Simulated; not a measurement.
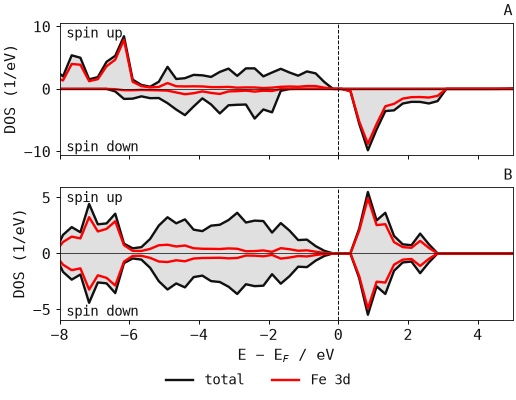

Spin-resolved densities of states of FeClO, space group Pmmn (No. 59), 6 atoms in the cell, in two magnetic states on the same cell (spin down negative; each from its own Fermi level). DFT with PBE, PAW plane waves, Ueff = 2.76 eV on Fe d, spin-polarised, 6×3×6 k mesh, Fermi-Dirac smearing of 0.1 eV.

Which panel is which state: antiferromagnetic and ferromagnetic?

Answer. A is ferromagnetic (net moment 10.0 μB, local moments 10.0 μB in all, gap 0.75 eV); B is antiferromagnetic (net moment 0.0 μB, local moments 9.0 μB in all, gap 0.76 eV). Unequal spin channels mark a net moment; equal ones mean that moments cancel or are absent.

Which of these states is lowest in energy?

Answer. The antiferromagnetic one; the ferromagnetic state lies 27 meV an atom higher. Other orders weren't compared here.

The atoms aren't at rest in this cell (largest force 0.4 eV/Å), so the relaxed material can differ.

Timing: of two timed runs behind this (inputs of 6 atoms), the shorter took 77 s of wall time and the longer 1.8 min, on one thread (processor not recorded). The program was a development build.
